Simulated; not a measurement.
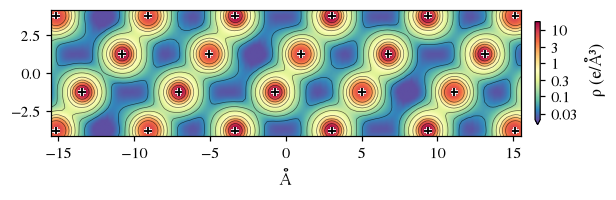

The valence pseudo-density on a plane through atoms (crosses mark nuclei in the plane).

Level of theory: DFT PBEsol, plane waves, PAW.

Candidates:
A. Bi2Te3, a = 4.38 Å, b = 4.38 Å, c = 30.31 Å, α = 90.00°, β = 90.00°, γ = 120.00°. Space group R-3m.
B. SnTe, a = 6.75 Å, b = 6.75 Å, c = 6.75 Å, α = 90.00°, β = 90.00°, γ = 90.00°. Space group F-43m; a structure from a database of computed crystals, not necessarily the ambient phase; computed pressure about 5 GPa in this cell.

> Which candidate gave the map?

Candidate A: Bi2Te3 on the (110) plane of the conventional cell, which holds Bi and Te. Bi–Te (3.06 Å): the density is about 0.29 e/Å³ at the midpoint. Bi–Te (3.23 Å): ρ at the midpoint is about 0.21 e/Å³.

Of two timed runs behind this (inputs of 2 to 5 atoms), the shorter took 32 s of wall time and the longer 88 s, on one thread of Arm Neoverse V1 or Intel Xeon at 2.8 GHz (Skylake/Cascade Lake). The hosts were shared, and the program was a development build.
